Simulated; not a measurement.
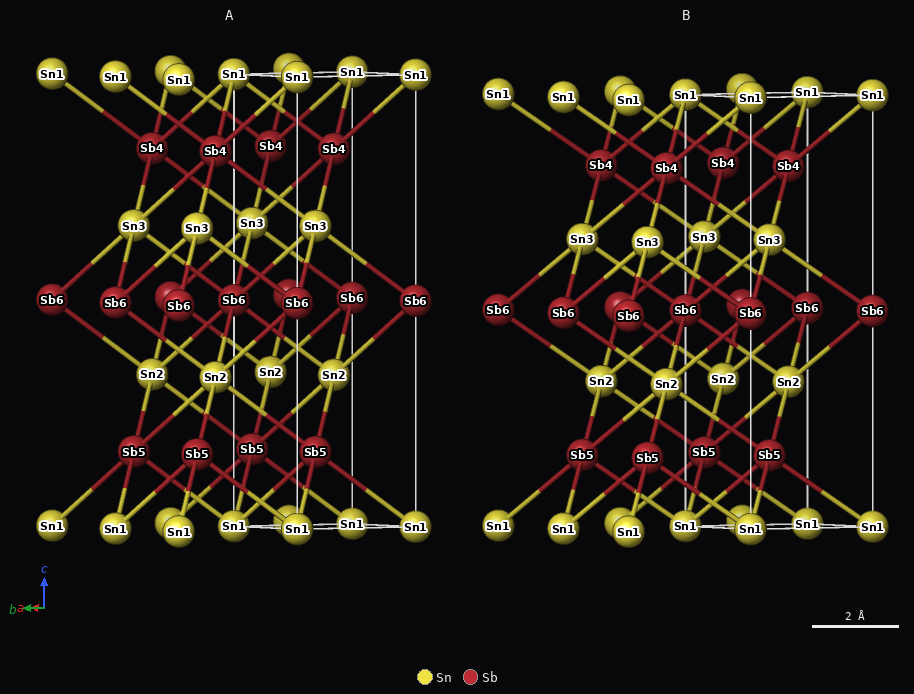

Two geometries of crystalline SnSb: one is the relaxed structure, the other was perturbed away from it. The picture is a ball-and-stick view of the cell of the calculation, repeated 2 × 2 × 1 with one cell outlined, seen from a free direction.

Computed with DFT PBEsol, scalar-relativistic, plane waves, PAW. Settings: plane-wave cutoff 420 eV; k-point mesh 9 × 9 × 4; occupations gaussian; smearing width 0.1 eV; no spin polarisation.

**Which is the distorted one, and what does the distortion cost?**

Structure B is the perturbed one. Biaxial strain in the a–b plane, +3.0 %, is applied. The c axis and the atoms are relaxed. The energy rises by 8.0 meV per atom. Pressure: 0.0 GPa before, −0.8 GPa after. The principal stresses (compression positive) are 0.0 GPa along c and −1.1 GPa across it. Cell: a = b 4.302 → 4.431 Å (+3.0 %), c 10.547 → 10.071 Å (−4.5 %). Volume +1.3 %. The atoms keep their places relative to the cell (all moves are under 0.005 Å). Among the bonded contacts that change: Sb–Sn 3.043 → 3.060 Å. The space group (tolerance 0.01 Å) goes from Fm-3m (No. 225) to R-3m (No. 166).

Wall times with 6 atoms in the input, where recorded: PBEsol single point, 41 s; PBEsol cell relaxation, 2.9 min. They ran on one thread (processor not recorded). Launch command: `dft run input.yaml --threads 1 --pin off --max-ram 1331MiB --backend cpu --events-out ev --progress --plain --runs-dir out`. This isn't a like-for-like benchmark. The program was a development build.
